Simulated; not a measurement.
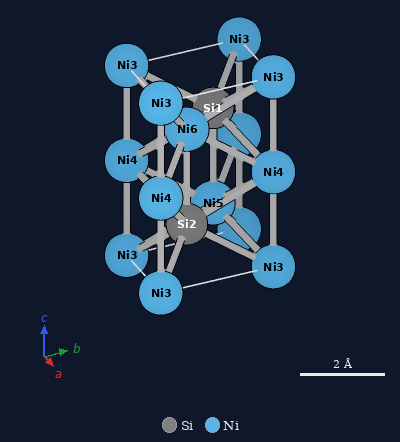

The input geometry of run A (ball-and-stick view of the cell of the calculation, seen slightly off an axis; atoms are numbered from 1 in the order of the input). Near neighbours in the crystal (not all of them lie inside the picture): Si has 11 Ni at 2.12 to 2.43 Å; Ni has 8 Ni at 2.35 to 2.43 Å and 6 Si at 2.43 Å; Ni has 6 Ni at 2.43 Å and 5 Si at 2.12 to 2.35 Å.

## Ni2Si: one change and its effect

System: Ni2Si (P6₃/mmc, 6 atoms in the cell).
Method of run A: DFT, PBE, plane waves, PAW, no spin polarisation.

The structure derives from an entry of the Crystallography Open Database. Text and figures count atoms from 1; the logs count them from 0 in places.

### Input, run A
```yaml
crystal:
  lattice:
    - [3.677210717, 0.0, 0.0]
    - [-1.8386053585, 3.184557896, 0.0]
    - [0.0, 0.0, 4.6919651077]
  atoms:
    - { symbol: Si, position: [0.3333333333, 0.6666666667, 0.75] }
    - { symbol: Si, position: [0.6666666667, 0.3333333333, 0.25] }
    - { symbol: Ni, position: [0.0, 0.0, 0.0] }
    - { symbol: Ni, position: [0.0, 0.0, 0.5] }
    - { symbol: Ni, position: [0.3333333333, 0.6666666667, 0.25] }
    - { symbol: Ni, position: [0.6666666667, 0.3333333333, 0.75] }
basis:
  ecutwfc: 420
kpoints:
  mp_grid: { grid: [12, 12, 8], shift: [0.5, 0.5, 0.5] }
hamiltonian:
  xc: pbe
scf:
  occupations: { method: gaussian, width: 0.1 }
output:
  forces: true
  eigenvalues: true
  stress: true
```

Launched with:
```bash
dft run input.yaml --threads 1 --pin off --max-ram 2560MiB --backend cpu --events-out ev --progress --plain --runs-dir out
```

Hardware: 1 thread of AMD EPYC (Zen 3), 64 GiB of memory available, shared host.

### Output, shortened to warnings, some set-up lines, iterations and results (run A)
```
Warning: crystal.symmetry: narrowed to the stabiliser of the k-point mesh — unitary ops 24 → 8; excluded 16 operations that carry a point of the 12×12×8 mesh (shift [0.5, 0.5, 0.5]) off the mesh (the run samples exactly the mesh kpoints.mp_grid names, as under crystal.symmetry.detect: false, and its converged state has the mesh's symmetry, not the crystal's; ε∞, the Born charges and the force …
Basis set: ecut = 420 eV, 1035 PW (Γ), exchange–correlation on 50×50×64 points (8 copies of the dense FFT grid, shifted against one another)
Symmetry: 8 space group operations
k-points: 168 of 1152
Initial density: superposition of atomic densities (neutral atoms: chi_scale 0, normalization atom), corrected by the library's trained network
[...]
SCF iter   1: F=—  HF=-24631.789823 eV  |F-HF|=—  |Δ(HF+E_count)|=         —  Δρ=1.11e-2  dr2=4.03e-2  ethr=1.77e-3  ⟨swp⟩=5.6  Hψ=29364  notcnv=0  defer=48
SCF iter   2: F=—  HF=-24631.786377 eV  |F-HF|=—  |Δ(HF+E_count)|=   3.45e-3  Δρ=3.82e-3  dr2=4.36e-3  ethr=5.04e-5  ⟨swp⟩=2.0  Hψ=10104  notcnv=0  defer=156
SCF iter   3: F=—  HF=-24631.786025 eV  |F-HF|=—  |Δ(HF+E_count)|=   3.52e-4  Δρ=1.10e-3  dr2=4.34e-4  ethr=5.45e-6  ⟨swp⟩=1.3  Hψ=8022  notcnv=0  defer=156
SCF iter   4: F=—  HF=-24631.786018 eV  |F-HF|=—  |Δ(HF+E_count)|=   7.30e-6  Δρ=4.20e-4  dr2=6.70e-5  ethr=5.43e-7  ⟨swp⟩=2.2  Hψ=11830  notcnv=0  defer=156
SCF iter   5: F=—  HF=-24631.785888 eV  |F-HF|=—  |Δ(HF+E_count)|=   1.30e-4  Δρ=7.71e-5  dr2=2.86e-6  ethr=8.37e-8  ⟨swp⟩=2.4  Hψ=13231  notcnv=0  defer=156
SCF iter   6: F=—  HF=-24631.785887 eV  |F-HF|=—  |Δ(HF+E_count)|=   7.42e-7  Δρ=2.17e-5  dr2=2.54e-7  ethr=3.58e-9  ⟨swp⟩=2.2  Hψ=12968  notcnv=0  defer=156
SCF iter   7: F=-24631.785887 eV  HF=-24631.785887 eV  |F-HF|=1.03e-7  |Δ(HF+E_count)|=   9.82e-8  Δρ=1.59e-5  dr2=8.49e-8  ethr=1.25e-10  ⟨swp⟩=9.0  Hψ=38658  notcnv=0
SCF 1 converged in 7 iterations: F = -24631.785887 eV  dr2 = 8.49e-8
SCF converged after 7 iterations
Free energy (F): -24631.785887 eV
Harris-Foulkes:  -24631.785887 eV  (|F-HF|=1.03e-7)
Internal energy: -24631.770139 eV  (E = F + TS)
E sigma→0 (E₀):  -24631.778013 eV
Entropy (-TS):   -0.015748 eV (-2.625 meV/atom)
Fermi energy:    21.263157 eV
--- Per-component energies (eV) ---
  E_band       = -866.367436
  E_kinetic    = 1256.039204
  E_local      = -14867.453644  (includes V_loc(G=0)·N_el)
  E_nonlocal   = 2597.362031
  E_hartree    = 6408.260021
  E_xc         = -467.667679
  E_vxc        = -555.342656  (∫ρ·V_xc dr)
  E_paw        = -7549.081716  (= ΣΔE_a)
  E_vpaw       = -2113.535480  (= ΣTr[D̂ρ^β])
  E_aug_tail   = 0.002318  (compensation charges beyond the density's cutoff)
  E_ewald      = -12009.230674
  E_smearing   = -0.015748  (= −TS)
  E_closure    = 0.000000  (closes the sum)
  Σ components = -24631.785887   (vs F -24631.785887, Δ=0.00e0)
--- Forces (eV/Å), atoms counted from 1 ---
  atom   1  Si     0.00294795    -0.00170200     0.00000000
  atom   2  Si    -0.00294795     0.00170200     0.00000000
  atom   3  Ni     0.00000000     0.00000000     0.00000000
  atom   4  Ni     0.00000000     0.00000000     0.00000000
  atom   5  Ni     0.01131427    -0.00653229     0.00000000
  atom   6  Ni    -0.01131427     0.00653229     0.00000000
  max |Σ_I F_I| component: 3.47e-18 eV/Å
--- Stress (GPa, compression-positive) ---
       61.349805      -0.047742       0.000000
       -0.047742      61.294677       0.000000
        0.000000       0.000000      52.241053
  P = ⅓ Tr σ = 58.2952 GPa (582.952 kbar)
```

For run B the input was changed thus:
```diff
-  mp_grid: { grid: [12, 12, 8], shift: [0.5, 0.5, 0.5] }
+  mp_grid: { grid: [12, 12, 8] }
```

Predict how the results change.

The free energy of run B is 0.03 meV per atom higher, which measures how much it depends on this numerical setting. The number of SCF iterations is the same. The irreducible k-points go from 168 to 95.

### Output, shortened to warnings, some set-up lines, iterations and results (run B)
```
Basis set: ecut = 420 eV, 1035 PW (Γ), exchange–correlation on 50×50×64 points (8 copies of the dense FFT grid, shifted against one another)
Symmetry: 24 space group operations
k-points: 95 of 1152
Initial density: superposition of atomic densities (neutral atoms: chi_scale 0, normalization atom), corrected by the library's trained network
[...]
SCF iter   1: F=—  HF=-24631.789566 eV  |F-HF|=—  |Δ(HF+E_count)|=         —  Δρ=1.10e-2  dr2=3.95e-2  ethr=1.77e-3  ⟨swp⟩=5.7  Hψ=16591  notcnv=0  defer=24
SCF iter   2: F=—  HF=-24631.786214 eV  |F-HF|=—  |Δ(HF+E_count)|=   3.35e-3  Δρ=3.79e-3  dr2=4.28e-3  ethr=4.93e-5  ⟨swp⟩=2.0  Hψ=5776  notcnv=0  defer=81
SCF iter   3: F=—  HF=-24631.785871 eV  |F-HF|=—  |Δ(HF+E_count)|=   3.43e-4  Δρ=1.10e-3  dr2=4.28e-4  ethr=5.35e-6  ⟨swp⟩=1.3  Hψ=4652  notcnv=0  defer=81
SCF iter   4: F=—  HF=-24631.785861 eV  |F-HF|=—  |Δ(HF+E_count)|=   9.83e-6  Δρ=4.17e-4  dr2=6.58e-5  ethr=5.35e-7  ⟨swp⟩=2.1  Hψ=6788  notcnv=0  defer=81
SCF iter   5: F=—  HF=-24631.785736 eV  |F-HF|=—  |Δ(HF+E_count)|=   1.25e-4  Δρ=7.68e-5  dr2=2.78e-6  ethr=8.23e-8  ⟨swp⟩=2.3  Hψ=7368  notcnv=0  defer=81
SCF iter   6: F=—  HF=-24631.785735 eV  |F-HF|=—  |Δ(HF+E_count)|=   7.14e-7  Δρ=2.12e-5  dr2=2.47e-7  ethr=3.48e-9  ⟨swp⟩=2.2  Hψ=7252  notcnv=0  defer=81
SCF iter   7: F=-24631.785735 eV  HF=-24631.785735 eV  |F-HF|=8.19e-8  |Δ(HF+E_count)|=   9.67e-8  Δρ=1.41e-5  dr2=6.81e-8  ethr=1.25e-10  ⟨swp⟩=8.9  Hψ=21360  notcnv=0
SCF 1 converged in 7 iterations: F = -24631.785735 eV  dr2 = 6.81e-8
SCF converged after 7 iterations
Free energy (F): -24631.785735 eV
Harris-Foulkes:  -24631.785735 eV  (|F-HF|=8.19e-8)
Internal energy: -24631.770818 eV  (E = F + TS)
E sigma→0 (E₀):  -24631.778276 eV
Entropy (-TS):   -0.014918 eV (-2.486 meV/atom)
Fermi energy:    21.267646 eV
--- Per-component energies (eV) ---
  E_band       = -866.379249
  E_kinetic    = 1256.035883
  E_local      = -14867.424014  (includes V_loc(G=0)·N_el)
  E_nonlocal   = 2597.338010
  E_hartree    = 6408.241218
  E_xc         = -467.669426
  E_vxc        = -555.345169  (∫ρ·V_xc dr)
  E_paw        = -7549.064132  (= ΣΔE_a)
  E_vpaw       = -2113.504319  (= ΣTr[D̂ρ^β])
  E_aug_tail   = 0.002318  (compensation charges beyond the density's cutoff)
  E_ewald      = -12009.230674
  E_smearing   = -0.014918  (= −TS)
  E_closure    = -0.000000  (closes the sum)
  Σ components = -24631.785735   (vs F -24631.785735, Δ=0.00e0)
--- Forces (eV/Å), atoms counted from 1 ---
  atom   1  Si     0.00000000     0.00000000     0.00000000
  atom   2  Si     0.00000000    -0.00000000     0.00000000
  atom   3  Ni     0.00000000     0.00000000     0.00000000
  atom   4  Ni     0.00000000     0.00000000    -0.00000000
  atom   5  Ni     0.00000000     0.00000000     0.00000000
  atom   6  Ni     0.00000000    -0.00000000     0.00000000
  max |Σ_I F_I| component: 1.85e-17 eV/Å
--- Stress (GPa, compression-positive) ---
       61.344558      -0.000000       0.000000
       -0.000000      61.344558       0.000000
        0.000000       0.000000      52.171597
  P = ⅓ Tr σ = 58.2869 GPa (582.869 kbar)
```

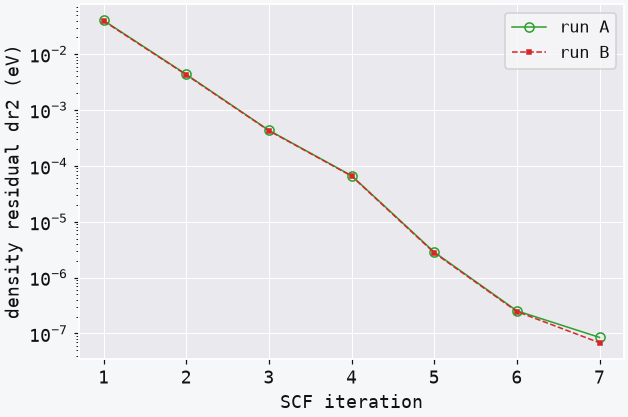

Convergence of the two runs: density residual dr2 against the SCF iteration. Run A takes 7 iterations in all, and run B takes 7.

### The two runs side by side

```csv
quantity,run A,run B
outcome,converged,converged
free energy per atom (eV),−4105.2976,−4105.2976
"energy per atom, smearing taken to zero (eV)",−4105.2963,−4105.2964
gap on the mesh (eV),0.00,0.00
pressure (GPa),58.30,58.29
largest force (eV/Å),0.013,0.000
SCF iterations,7,7
irreducible k-points,168,95
plane waves at Γ,1035,1035
wall time (shared host),21 s,16 s
```

For both runs: The run has no spin polarisation, so a magnetic state may lie lower. The cell is under a pressure of 58 GPa at this level, so it is not at its volume of zero pressure. For run A: Warnings: the k-point mesh lowers the symmetry that the run can use.
